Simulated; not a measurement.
A periodic structure is given below.

```cif
data_structure
_symmetry_space_group_name_H-M 'P 1'
_symmetry_Int_Tables_number 1
_cell_length_a 11.1524
_cell_length_b 11.1524
_cell_length_c 11.1524
_cell_angle_alpha 77.956
_cell_angle_beta 77.956
_cell_angle_gamma 77.956
_cell_volume 1306.77
loop_
_atom_site_label
_atom_site_type_symbol
_atom_site_fract_x
_atom_site_fract_y
_atom_site_fract_z
_atom_site_occupancy
Hg1 Hg 0.00000 0.00000 0.00000 1
Cd1 Cd 0.66692 0.33416 0.99933 1
Cd2 Cd 0.33370 0.00066 0.66596 1
Cd3 Cd 0.66667 0.00093 0.33269 1
Cd4 Cd 0.00076 0.33389 0.66623 1
Cd5 Cd 0.33401 0.66727 0.99935 1
Cd6 Cd 0.66752 0.66754 0.66561 1
Cd7 Cd 0.33407 0.33396 0.33236 1
Cd8 Cd 0.00041 0.66716 0.33254 1
Cd9 Cd 0.38911 0.05628 0.05452 1
Cd10 Cd 0.05597 0.38993 0.05438 1
Cd11 Cd 0.72259 0.05655 0.72146 1
Cd12 Cd 0.05611 0.05641 0.38824 1
Cd13 Cd 0.38948 0.38957 0.72115 1
Cd14 Cd 0.72258 0.72254 0.05425 1
Cd15 Cd 0.05608 0.72278 0.72107 1
Cd16 Cd 0.72289 0.38976 0.38796 1
Cd17 Cd 0.38955 0.72280 0.38790 1
Te1 Te 0.12553 0.12615 0.12438 1
Te2 Te 0.79204 0.45871 0.12386 1
Te3 Te 0.45849 0.12564 0.79062 1
Te4 Te 0.79198 0.12562 0.45732 1
Te5 Te 0.12564 0.45893 0.79059 1
Te6 Te 0.45870 0.79229 0.12389 1
Te7 Te 0.79219 0.79249 0.79053 1
Te8 Te 0.45884 0.45885 0.45722 1
Te9 Te 0.12543 0.79225 0.45702 1
Te10 Te 0.51416 0.18111 0.17941 1
Te11 Te 0.18096 0.51441 0.17955 1
Te12 Te 0.84711 0.18164 0.84602 1
Te13 Te 0.18097 0.18118 0.51312 1
Te14 Te 0.51438 0.51461 0.84593 1
Te15 Te 0.84636 0.84686 0.18056 1
Te16 Te 0.18134 0.84704 0.84587 1
Te17 Te 0.84771 0.51415 0.51316 1
Te18 Te 0.51406 0.84764 0.51303 1
```

Q: Say what kind of structure these coordinates give.

A: The solid is Cd$_{17}$HgTe$_{18}$. The cell comprises 1 formula unit: 17 Cd, 1 Hg, 18 Te. Each Hg has four Te in a tetrahedral arrangement at 2.87 to 2.88 Å. Cd is surrounded by four Te in a tetrahedral arrangement at 2.86 to 2.87 Å. The bonds build a three-dimensional framework.

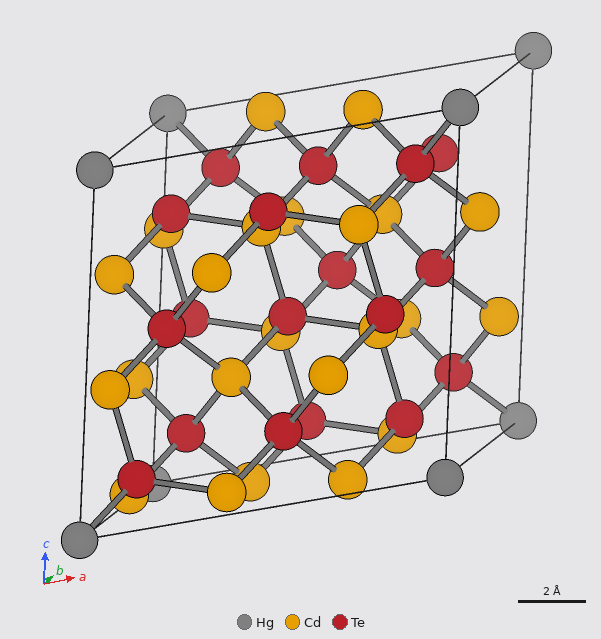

Shown here is a ball-and-stick view of the crystal, taken slightly off an axis. Atoms at the boundary of the simulation cell (the box) are drawn once for each face, edge or corner they touch.

The structure comes from a structure listed in the Materials Project, repeated into a supercell with a point defect put in. The atoms were relaxed in a fixed cell with the program, DFT PBE, scalar-relativistic, plane waves, PAW.

Time and hardware: the PBE relaxation behind this (36 atoms in its input) took 3 min (wall time) on 4 threads of Intel Xeon 6975P-C (Granite Rapids), with a peak memory of 7.9 GiB. Command: `dft run input.yaml --threads 4 --pin off --max-ram 10240MiB --backend cpu --events-out ev --progress --plain --runs-dir out`. The host was shared, so the time is rough. The program was a development build.
